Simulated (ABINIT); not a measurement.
**Geometry relaxation of MgSe (part 1 of 3)**

The run: geometry relaxation of MgSe (2 atoms in the cell). Method and program: Kohn-Sham DFT of a periodic cell, LDA-PZ, HGH LDA, no spin polarisation (ABINIT 10.8.3).

The structure derives from a Materials Project entry.

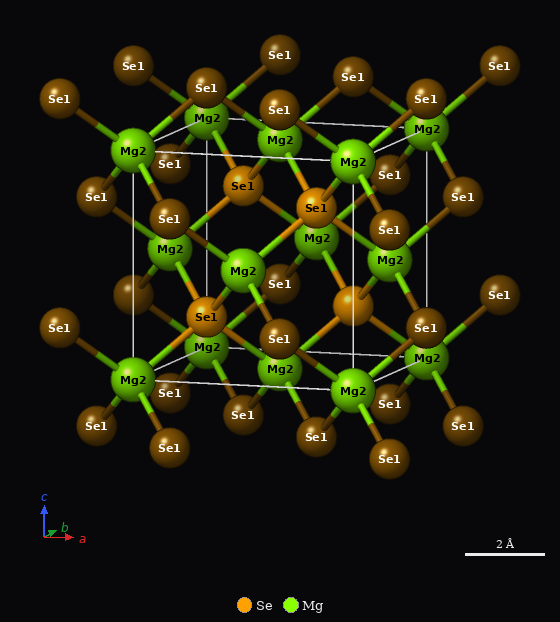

**Figure 1.** The input geometry (ball-and-stick view of the cell 4 times as large as that of the calculation, set on its symmetry axes, seen slightly off an axis; neighbours outside the cell are drawn fainter; atoms are numbered from 1 in the order of the input). Near neighbours in the crystal (not all of them lie inside the picture): Se has 4 Mg at 2.57 Å; Mg has 4 Se at 2.57 Å.

### Key numbers

```tsv
quantity	value
outcome	converged
space group (tolerance 0.01 Å)	F-43m (216)
electrons treated	8
free energy	−285.4969 eV
Fermi energy	3.464 eV
gap on the k-point mesh	2.61 eV
pressure	0.00 GPa
final volume	49.98 Å³
largest force (length of the vector) at the end	under 0.001 eV/Å
final cell	a = 4.135 Å, b = 4.135 Å, c = 4.135 Å, α = 60.00°, β = 60.00°, γ = 60.00°
hardware	1 thread of Arm Neoverse V1, 24 GiB of memory available, shared host
wall time	50 s
peak memory	0.08 GiB
```

### The input
```
# Pseudopotentials
pp_dirpath "./"
pseudos "Se.hgh, Mg.hgh"

# Structure
acell 3*1.0 Angstrom
rprim
     0.0000000000     2.9689276942     2.9689276942
     2.9689276942     0.0000000000     2.9689276942
     2.9689276942     2.9689276942     0.0000000000
ntypat 2
znucl 34 12
natom 2
typat 1 2
chkprim 0
chksymtnons 0
tolsym 1.0e-6
xred
            3/4            3/4            3/4
            0.0            0.0            0.0

# Plane-wave basis
ecut 27.0
ecutsm 0.5

# k points
kptopt 1
ngkpt 6 6 6
nshiftk 1
shiftk 0.0 0.0 0.0

# Exchange and correlation
ixc 2

# Bands and occupations
nband 8
occopt 3
tsmear 0.05 eV

# SCF cycle
nstep 80
tolvrs 1.0e-12

# Output
iomode 3
prteig 0
prtebands 0
prtwf 0
prtden 0

# Relaxation
ionmov 2
optcell 2
ntime 50
tolmxf 2.0e-5
dilatmx 1.08
```

Launch command:
```bash
abinit run.abi > log 2>&1
```

### Log
```
.Version 10.8.3 of ABINIT
 Symmetries : space group F-4 3 m (#216); Bravais cF (face-center cubic)
================================================================================
 Values of the parameters that define the memory need of the present run
     intxc =       0    ionmov =       2      iscf =       7    lmnmax =       6
     lnmax =       6     mgfft =      45  mpssoang =       3    mqgrid =    3001
     natom =       2  nloc_mem =       1    nspden =       1   nspinor =       1
    nsppol =       1      nsym =      24    n1xccc =       0    ntypat =       2
    occopt =       3   xclevel =       1
       mpw =        2993          nfft =       91125          nkpt =          16
================================================================================
================================================================================

--------------------------------------------------------------------------------
------------- Echo of variables that govern the present computation ------------
--------------------------------------------------------------------------------
 -outvars: echo values of preprocessed input variables --------
            acell      1.8897261259E+00  1.8897261259E+00  1.8897261259E+00 Bohr
              amu      7.89600000E+01  2.43050000E+01
          chkprim           0
      chksymtnons           0
          dilatmx      1.08000000E+00
             ecut      2.70000000E+01 Hartree
           ecutsm      5.00000000E-01 Hartree
           ionmov           2
              ixc           2
         kptrlatt        6    0    0      0    6    0      0    0    6
          kptrlen      4.76063337E+01
            natom           2
            nband           8
            ngfft          45      45      45
             nkpt          16
            nstep          80
             nsym          24
            ntime          50
           ntypat           2
           occopt           3
          optcell           2
           prtden           0
        prtebands           0
           prteig           0
            prtwf           0
            rprim      0.0000000000E+00  2.9689276942E+00  2.9689276942E+00
                       2.9689276942E+00  0.0000000000E+00  2.9689276942E+00
                       2.9689276942E+00  2.9689276942E+00  0.0000000000E+00
          spgroup         216
           tolmxf      2.00000000E-05
           tolsym      1.00000000E-06
           tolvrs      1.00000000E-12
           tsmear      1.83746611E-03 Hartree
            typat      1  2
           xangst      4.4533915413E+00  4.4533915413E+00  4.4533915413E+00
                       0.0000000000E+00  0.0000000000E+00  0.0000000000E+00
            xcart      8.4156903445E+00  8.4156903445E+00  8.4156903445E+00
                       0.0000000000E+00  0.0000000000E+00  0.0000000000E+00
             xred      7.5000000000E-01  7.5000000000E-01  7.5000000000E-01
                       0.0000000000E+00  0.0000000000E+00  0.0000000000E+00
            znucl       34.00000   12.00000

================================================================================

 chkinp: Checking input parameters for consistency.

================================================================================
== DATASET  1 ==================================================================

--- !DatasetInfo
iteration_state: {dtset: 1, }
dimensions: {natom: 2, nkpt: 16, mband: 8, nsppol: 1, nspinor: 1, nspden: 1, mpw: 2993, }
cutoff_energies: {ecut:  27.0, pawecutdg:  -1.0, }
electrons: {nelect:   8.00000000E+00, charge:   0.00000000E+00, occopt:   3.00000000E+00, tsmear:   1.83746611E-03, }
meta: {optdriver: 0, ionmov: 2, optcell: 2, iscf: 7, paral_kgb: 0, }
...

 Exchange-correlation functional for the present dataset will be:
  LDA: Perdew-Zunger-Ceperley-Alder - ixc=2
  J.P.Perdew and A.Zunger, PRB 23, 5048 (1981)

 Real(R)+Recip(G) space primitive vectors, cartesian coordinates (Bohr,Bohr^-1):
 R(1)=  0.0000000  5.6104602  5.6104602  G(1)= -0.0891192  0.0891192  0.0891192
 R(2)=  5.6104602  0.0000000  5.6104602  G(2)=  0.0891192 -0.0891192  0.0891192
 R(3)=  5.6104602  5.6104602  0.0000000  G(3)=  0.0891192  0.0891192 -0.0891192
 Unit cell volume ucvol=  3.5320388E+02 bohr^3
 Angles (23,13,12)=  6.00000000E+01  6.00000000E+01  6.00000000E+01 degrees

 getcut: wavevector=  0.0000  0.0000  0.0000  ngfft=  45  45  45
         ecut(hartree)=     31.493   => boxcut(ratio)=   2.19517

--- Pseudopotential description ------------------------------------------------
- pspini: atom type   1  psp file is ./Se.hgh
  34.00000   6.00000     10605                znucl, zion, pspdat
    3    1    2    0      2001   0.00000      pspcod,pspxc,lmax,lloc,mmax,r2well

 pspatm : COMMENT -
  the projectors are not normalized,
  so that the KB energies are not consistent with
  definition in PRB44, 8503 (1991).
  However, this does not influence the results obtained hereafter.

- pspini: atom type   2  psp file is ./Mg.hgh
  12.00000   2.00000     10605                znucl, zion, pspdat
    3    1    1    0      2001   0.00000      pspcod,pspxc,lmax,lloc,mmax,r2well

 pspatm : COMMENT -
  the projectors are not normalized,
  so that the KB energies are not consistent with
  definition in PRB44, 8503 (1991).
  However, this does not influence the results obtained hereafter.

   2.12145088E+01                                ecore*ucvol(ha*bohr**3)
--------------------------------------------------------------------------------

================================================================================

=== [ionmov= 2] Broyden-Fletcher-Goldfarb-Shanno method (forces)
================================================================================

--- Iteration: ( 1/50) Internal Cycle: (1/1)
--------------------------------------------------------------------------------

---SELF-CONSISTENT-FIELD CONVERGENCE--------------------------------------------

--- !BeginCycle
iteration_state: {dtset: 1, itime: 1, icycle: 1, }
solver: {iscf: 7, nstep: 80, nline: 4, wfoptalg: 0, }
tolerances: {tolvrs: 1.00E-12, }
...

     iter   Etot(hartree)      deltaE(h)  residm     vres2
 ETOT  1  -10.466376846023    -1.047E+01 1.252E-02 1.638E+02
 ETOT  2  -10.490957903717    -2.458E-02 6.135E-04 3.638E+00
 ETOT  3  -10.491202290622    -2.444E-04 1.032E-04 6.717E-01
 ETOT  4  -10.491235793161    -3.350E-05 5.665E-05 3.022E-02
 ETOT  5  -10.491236850968    -1.058E-06 9.370E-06 2.904E-04
 ETOT  6  -10.491236859693    -8.725E-09 4.840E-06 3.589E-06
 ETOT  7  -10.491236859770    -7.680E-11 9.101E-07 2.706E-07
 ETOT  8  -10.491236859778    -8.127E-12 4.472E-07 2.011E-09
 ETOT  9  -10.491236859778     1.510E-13 9.001E-08 2.903E-11
 ETOT 10  -10.491236859778    -2.505E-13 4.300E-08 2.051E-13

 At SCF step   10       vres2   =  2.05E-13 < tolvrs=  1.00E-12 =>converged.

 Cartesian components of stress tensor (hartree/bohr^3)
  sigma(1 1)=  7.00507770E-05  sigma(3 2)=  0.00000000E+00
  sigma(2 2)=  7.00507770E-05  sigma(3 1)=  0.00000000E+00
  sigma(3 3)=  7.00507770E-05  sigma(2 1)=  0.00000000E+00

--- !ResultsGS
iteration_state: {dtset: 1, itime: 1, icycle: 1, }
comment   : Summary of ground state results
lattice_vectors:
- [  0.0000000,   5.6104602,   5.6104602, ]
- [  5.6104602,   0.0000000,   5.6104602, ]
- [  5.6104602,   5.6104602,   0.0000000, ]
lattice_lengths: [   7.93439,    7.93439,    7.93439, ]
lattice_angles: [ 60.000,  60.000,  60.000, ] # degrees, (23, 13, 12)
lattice_volume:   3.5320388E+02
convergence: {deltae: -2.505E-13, res2:  2.051E-13, residm:  4.300E-08, diffor: null, }
etotal    :  -1.04912369E+01
entropy   :   0.00000000E+00
fermie    :   1.11262892E-01
cartesian_stress_tensor: # hartree/bohr^3
- [  7.00507770E-05,   0.00000000E+00,   0.00000000E+00, ]
- [  0.00000000E+00,   7.00507770E-05,   0.00000000E+00, ]
- [  0.00000000E+00,   0.00000000E+00,   7.00507770E-05, ]
pressure_GPa:  -2.0610E+00
xred      :
- [  7.5000E-01,   7.5000E-01,   7.5000E-01, Se]
- [  0.0000E+00,   0.0000E+00,   0.0000E+00, Mg]
cartesian_forces: # hartree/bohr
- [ -0.00000000E+00,  -0.00000000E+00,  -0.00000000E+00, ]
- [ -0.00000000E+00,  -0.00000000E+00,  -0.00000000E+00, ]
force_length_stats: {min:   0.00000000E+00, max:   0.00000000E+00, mean:   0.00000000E+00, }
...

 Integrated electronic density in atomic spheres:
 ------------------------------------------------
 Atom  Sphere_radius  Integrated_density
    1        2.00000          3.35013233
    2        2.00000          0.33801360

---OUTPUT-----------------------------------------------------------------------

 Cartesian coordinates (xcart) [bohr]
  8.41569034449134E+00  8.41569034449133E+00  8.41569034449134E+00
  0.00000000000000E+00  0.00000000000000E+00  0.00000000000000E+00
 Reduced coordinates (xred)
  7.50000000000000E-01  7.50000000000000E-01  7.50000000000000E-01
  0.00000000000000E+00  0.00000000000000E+00  0.00000000000000E+00
 Cartesian forces (fcart) [Ha/bohr]; max,rms= 0.00000E+00 0.00000E+00 (free atoms)
 -0.00000000000000E+00 -0.00000000000000E+00 -0.00000000000000E+00
 -0.00000000000000E+00 -0.00000000000000E+00 -0.00000000000000E+00
 Gradient of E wrt nuclear positions in reduced coordinates (gred)
  0.00000000000000E+00  0.00000000000000E+00  0.00000000000000E+00
  0.00000000000000E+00  0.00000000000000E+00  0.00000000000000E+00
 Scale of Primitive Cell (acell) [bohr]
  1.88972612590778E+00  1.88972612590778E+00  1.88972612590778E+00
 Real space primitive translations (rprimd) [bohr]
  0.00000000000000E+00  5.61046022966089E+00  5.61046022966089E+00
  5.61046022966089E+00  0.00000000000000E+00  5.61046022966089E+00
  5.61046022966089E+00  5.61046022966089E+00  0.00000000000000E+00
 Unitary Cell Volume (ucvol) [Bohr^3]=  3.53203875493228E+02
 Angles (23,13,12)= [degrees]
  6.00000000000000E+01  6.00000000000000E+01  6.00000000000000E+01
 Lengths [Bohr]
  7.93438894794130E+00  7.93438894794130E+00  7.93438894794130E+00
 Stress tensor in cartesian coordinates (strten) [Ha/bohr^3]
  7.00507770196213E-05  0.00000000000000E+00  0.00000000000000E+00
  0.00000000000000E+00  7.00507770196213E-05  0.00000000000000E+00
  0.00000000000000E+00  0.00000000000000E+00  7.00507770196213E-05
 Total energy (etotal) [Ha]= -1.04912368597782E+01

--- Iteration: ( 2/50) Internal Cycle: (1/1)
--------------------------------------------------------------------------------

---SELF-CONSISTENT-FIELD CONVERGENCE--------------------------------------------

--- !BeginCycle
iteration_state: {dtset: 1, itime: 2, icycle: 1, }
solver: {iscf: 7, nstep: 80, nline: 4, wfoptalg: 0, }
tolerances: {tolvrs: 1.00E-12, }
...

     iter   Etot(hartree)      deltaE(h)  residm     vres2
 ETOT  1  -10.491349887139    -1.049E+01 2.819E-08 3.321E-01
 ETOT  2  -10.491382126929    -3.224E-05 4.796E-09 8.232E-03
 ETOT  3  -10.491382800267    -6.733E-07 2.409E-08 1.532E-03
 ETOT  4  -10.491382869594    -6.933E-08 5.011E-09 2.464E-05
 ETOT  5  -10.491382870305    -7.108E-10 2.583E-10 2.352E-07
 ETOT  6  -10.491382870311    -6.159E-12 3.937E-11 5.441E-09
 ETOT  7  -10.491382870311    -3.428E-13 4.323E-12 3.061E-10
 ETOT  8  -10.491382870311     2.451E-13 7.218E-13 6.959E-12
 ETOT  9  -10.491382870311    -2.132E-13 8.031E-14 1.855E-14

 At SCF step    9       vres2   =  1.85E-14 < tolvrs=  1.00E-12 =>converged.

 Cartesian components of stress tensor (hartree/bohr^3)
  sigma(1 1)=  6.12844501E-05  sigma(3 2)=  0.00000000E+00
  sigma(2 2)=  6.12844501E-05  sigma(3 1)=  0.00000000E+00
  sigma(3 3)=  6.12844501E-05  sigma(2 1)=  0.00000000E+00

--- !ResultsGS
iteration_state: {dtset: 1, itime: 2, icycle: 1, }
comment   : Summary of ground state results
lattice_vectors:
- [  0.0000000,   5.5986697,   5.5986697, ]
- [  5.5986697,   0.0000000,   5.5986697, ]
- [  5.5986697,   5.5986697,   0.0000000, ]
lattice_lengths: [   7.91771,    7.91771,    7.91771, ]
lattice_angles: [ 60.000,  60.000,  60.000, ] # degrees, (23, 13, 12)
lattice_volume:   3.5098175E+02
convergence: {deltae: -2.132E-13, res2:  1.855E-14, residm:  8.031E-14, diffor: null, }
etotal    :  -1.04913829E+01
entropy   :   0.00000000E+00
fermie    :   1.13295265E-01
cartesian_stress_tensor: # hartree/bohr^3
- [  6.12844501E-05,   0.00000000E+00,   0.00000000E+00, ]
- [  0.00000000E+00,   6.12844501E-05,   0.00000000E+00, ]
- [  0.00000000E+00,   0.00000000E+00,   6.12844501E-05, ]
pressure_GPa:  -1.8031E+00
xred      :
- [  7.5000E-01,   7.5000E-01,   7.5000E-01, Se]
- [  0.0000E+00,   0.0000E+00,   0.0000E+00, Mg]
cartesian_forces: # hartree/bohr
- [ -0.00000000E+00,  -0.00000000E+00,  -0.00000000E+00, ]
- [ -0.00000000E+00,  -0.00000000E+00,  -0.00000000E+00, ]
force_length_stats: {min:   0.00000000E+00, max:   0.00000000E+00, mean:   0.00000000E+00, }
...

 Integrated electronic density in atomic spheres:
 ------------------------------------------------
 Atom  Sphere_radius  Integrated_density
    1        2.00000          3.33796374
    2        2.00000          0.34321387

---OUTPUT-----------------------------------------------------------------------

 Cartesian coordinates (xcart) [bohr]
  8.39800457505769E+00  8.39800457505769E+00  8.39800457505769E+00
  0.00000000000000E+00  0.00000000000000E+00  0.00000000000000E+00
 Reduced coordinates (xred)
  7.50000000000000E-01  7.50000000000000E-01  7.50000000000000E-01
  0.00000000000000E+00  0.00000000000000E+00  0.00000000000000E+00
 Cartesian forces (fcart) [Ha/bohr]; max,rms= 0.00000E+00 0.00000E+00 (free atoms)
 -0.00000000000000E+00 -0.00000000000000E+00 -0.00000000000000E+00
 -0.00000000000000E+00 -0.00000000000000E+00 -0.00000000000000E+00
 Gradient of E wrt nuclear positions in reduced coordinates (gred)
  0.00000000000000E+00  0.00000000000000E+00  0.00000000000000E+00
  0.00000000000000E+00  0.00000000000000E+00  0.00000000000000E+00
 Scale of Primitive Cell (acell) [bohr]
  7.91771464461192E+00  7.91771464461192E+00  7.91771464461192E+00
 Real space primitive translations (rprimd) [bohr]
  0.00000000000000E+00  5.59866971670513E+00  5.59866971670513E+00
  5.59866971670513E+00  0.00000000000000E+00  5.59866971670513E+00
  5.59866971670513E+00  5.59866971670513E+00  0.00000000000000E+00
 Unitary Cell Volume (ucvol) [Bohr^3]=  3.50981753350891E+02
 Angles (23,13,12)= [degrees]
  6.00000000000000E+01  6.00000000000000E+01  6.00000000000000E+01
 Lengths [Bohr]
  7.91771464461192E+00  7.91771464461192E+00  7.91771464461192E+00
 Stress tensor in cartesian coordinates (strten) [Ha/bohr^3]
  6.12844500909732E-05  0.00000000000000E+00  0.00000000000000E+00
  0.00000000000000E+00  6.12844500909732E-05  0.00000000000000E+00
  0.00000000000000E+00  0.00000000000000E+00  6.12844500909732E-05
 Total energy (etotal) [Ha]= -1.04913828703112E+01

 Difference of energy with previous step (new-old):
           Absolute (Ha)=-1.46011E-04
           Relative     =-1.39173E-05

--- Iteration: ( 3/50) Internal Cycle: (1/1)
--------------------------------------------------------------------------------

---SELF-CONSISTENT-FIELD CONVERGENCE--------------------------------------------

--- !BeginCycle
iteration_state: {dtset: 1, itime: 3, icycle: 1, }
solver: {iscf: 7, nstep: 80, nline: 4, wfoptalg: 0, }
tolerances: {tolvrs: 1.00E-12, }
...
```
